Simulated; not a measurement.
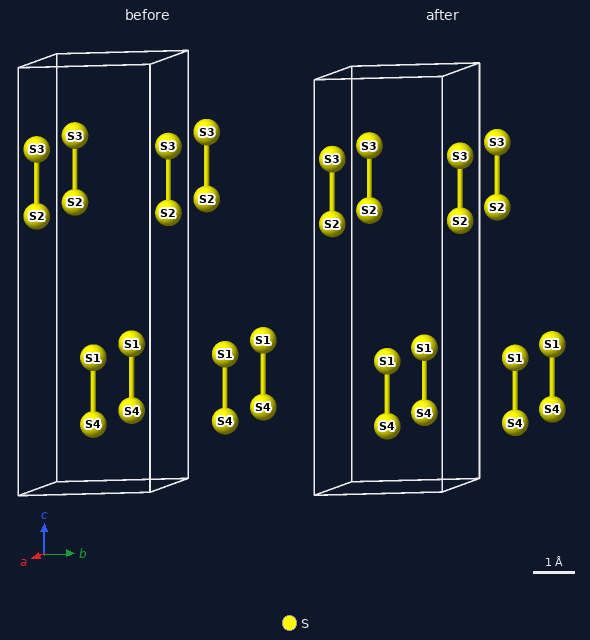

Left: a symmetric starting cell of S (made from another compound by putting S in place of O). Right: the same structure after one change, at the same scale. The picture is a ball-and-stick view of the cell of the calculation, repeated 2 × 2 × 1 with one cell outlined, seen slightly off an axis.

Computed with DFT PBE, scalar-relativistic, plane waves, PAW. (plane-wave cutoff 420 eV; k-point mesh 15 × 15 × 4; occupations gaussian; smearing width 0.1 eV; no spin polarisation)

What was changed?

All lengths are scaled by −2.9 % (volume −8.4 %), the atoms keeping their fractional coordinates. No relaxation follows. The starting cell wasn't computed here and needn't be at equilibrium, so the pressure needn't be due to the change alone.

And its effect?

The pressure is 33.9 GPa (not all of it need come from the change, since the unchanged cell can be under pressure at this level too). The principal stresses (compression positive) are 106.7 GPa along c and −2.4 GPa across it. The largest forces, 19 eV/Å, act on S1, S2, S3 and S4; on S1 it points along +c. Among the bonded contacts that change: S–S 1.652 → 1.604 Å. The space group stays P6_3/mmc (No. 194).

Time and hardware: the PBE single point behind this (4 atoms in its input) took 18 s on one thread (processor not recorded). Command: `dft run input.yaml --threads 1 --pin off --max-ram 1331MiB --backend cpu --events-out ev --progress --plain --runs-dir out`. The program was a development build.
